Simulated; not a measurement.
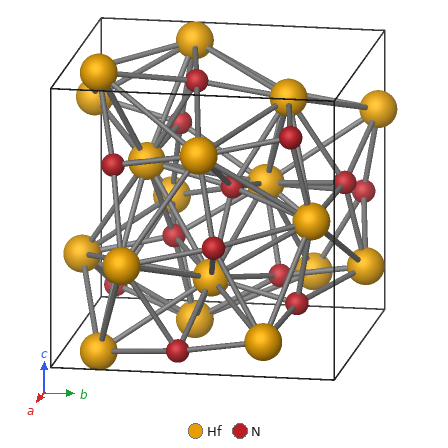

System: Hf₃N₄, space group I-43d (No. 220). The picture shows the conventional cell.

Starting cell:
```yaml
crystal:
  lattice:
    - [-3.35050, 3.35050, 3.35050]
    - [3.35050, -3.35050, 3.35050]
    - [3.35050, 3.35050, -3.35050]
  atoms:
    - { symbol: Hf, position: [0.25000, 0.62500, 0.37500] }
    - { symbol: Hf, position: [0.37500, 0.25000, 0.62500] }
    - { symbol: Hf, position: [0.75000, 0.87500, 0.12500] }
    - { symbol: Hf, position: [0.12500, 0.75000, 0.87500] }
    - { symbol: Hf, position: [0.62500, 0.37500, 0.25000] }
    - { symbol: Hf, position: [0.87500, 0.12500, 0.75000] }
    - { symbol: N, position: [0.12600, 0.12600, 0.12600] }
    - { symbol: N, position: [0.87400, 0.50000, 0.00000] }
    - { symbol: N, position: [0.50000, 0.00000, 0.37400] }
    - { symbol: N, position: [0.00000, 0.87400, 0.50000] }
    - { symbol: N, position: [0.37400, 0.50000, 0.00000] }
    - { symbol: N, position: [0.62600, 0.62600, 0.62600] }
    - { symbol: N, position: [0.00000, 0.37400, 0.50000] }
    - { symbol: N, position: [0.50000, 0.00000, 0.87400] }
```

How it was computed, with an electronic-structure code: volume and cell lengths of one structure relaxed by several density functionals; plane waves with PAW datasets, Γ-centred k mesh. All runs: no spin polarisation.

- occupations: Gaussian
- smearing width: 0.02 eV

The space group named is that of the starting cell.

What does the calculation give for the volume by functional? The cases: PBE+D3(BJ); LDA; PBE.

LDA gives 10.252 Å³/atom, PBE+D3(BJ) 10.645 Å³/atom and PBE 10.907 Å³/atom.

| functional | volume (Å³/atom) | gap on the k mesh (eV) |
| --- | --- | --- |
| PBE+D3(BJ) | 10.645 | 1.072 |
| LDA | 10.252 | 1.012 |
| PBE | 10.907 | 1.037 |

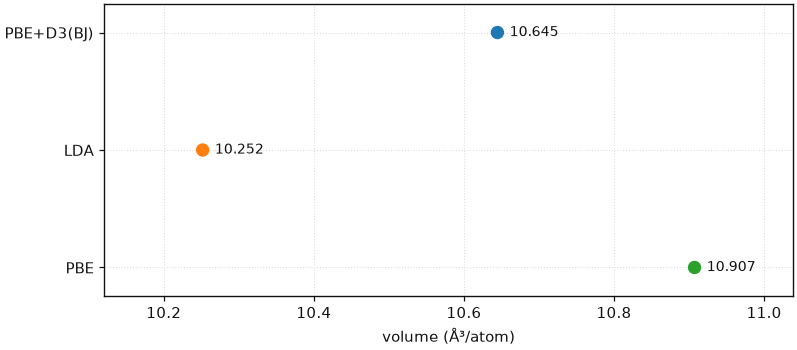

Wall times with 14 atoms in the input, where recorded: PBE+D3(BJ) cell relaxation, 2.2 min; PBE cell relaxation, 2.3 min; LDA cell relaxation, 3 min. They ran on 4 threads of Intel Xeon at 2.5 GHz (Skylake/Cascade Lake). Launch command: `dft run input.yaml --threads 4 --pin off --max-ram 10240MiB --backend cpu --events-out ev --progress --plain --runs-dir out`. This isn't a like-for-like benchmark. The hosts were shared with other jobs. The program was a development build.
